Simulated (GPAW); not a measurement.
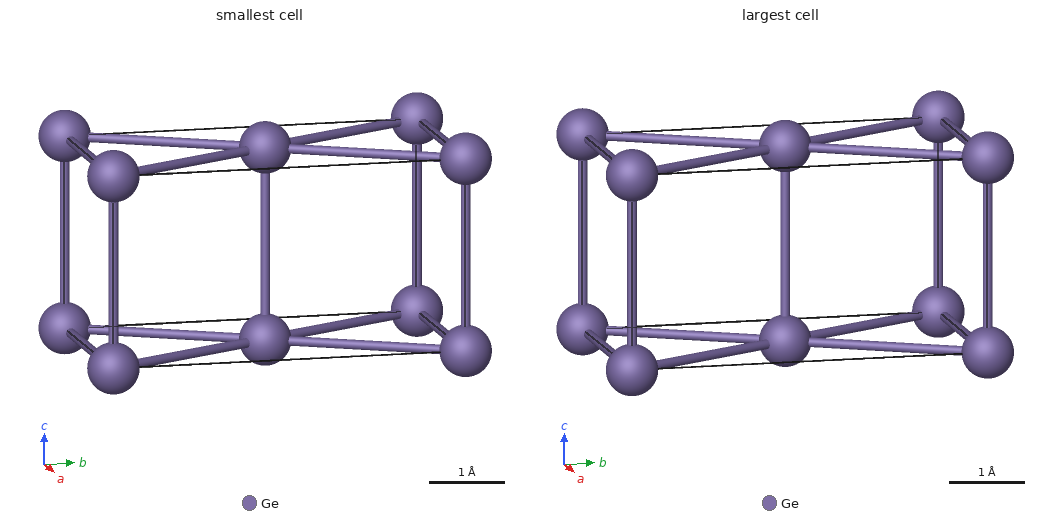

Ge, space group Cmmm (No. 65), relaxed (cell and atoms, zero pressure) with five choices of dispersion term on top of PBEsol; the smallest and the largest of the relaxed conventional cells are drawn to one scale (sticks follow a distance rule). The start was a structure listed in the Materials Project. This isn't the form of Ge at room conditions, which is diamond.

Alike in all runs: GPAW 26.7.0; functional PBEsol; potentials PAW data sets generated in the run's folder for this functional; cutoff 600 eV; k mesh 11 × 11 × 10 on the run's cell of 1 atom; occupations fermi-dirac, width 0.05 eV; no spin polarisation; no spin-orbit coupling. All runs are metallic.

```tsv
level	volume (Å³/atom)	a (Å)	b (Å)	c (Å)
D3(BJ)	17.68	2.753	4.873	2.636
D4	17.92	2.769	4.887	2.649
D3	18.12	2.781	4.891	2.664
D3(BJ)-ATM	17.75	2.757	4.878	2.640
none	?	?	?	?
```

**What does none give?**

Volume 18.36 Å³/atom; a 2.793 Å; b 4.921 Å; c 2.671 Å. That is the largest volume of all.

**Order the levels by the relaxed volume, smallest first.**

D3(BJ) (17.68 Å³/atom), D3(BJ)-ATM (17.75 Å³/atom), D4 (17.92 Å³/atom), D3 (18.12 Å³/atom), none (18.36 Å³/atom). Rows within a few tenths of a per cent can't be told apart.

Caveat: the grids may change between steps; pairwise dispersion terms can overbind metals strongly.

Cost: 5 timed runs behind this needed 1.7 to 2.2 min of wall time each (median 2 min), on one thread of Arm Neoverse V1. Of these: PBEsol+D3(BJ) cell relaxation, 1.7 min; PBEsol+D3 cell relaxation, 2 min; PBEsol cell relaxation, 2.2 min; PBEsol+D4 cell relaxation, 2.2 min. Each time covers all that its run computed. The hosts were shared with other jobs, which can slow a run.
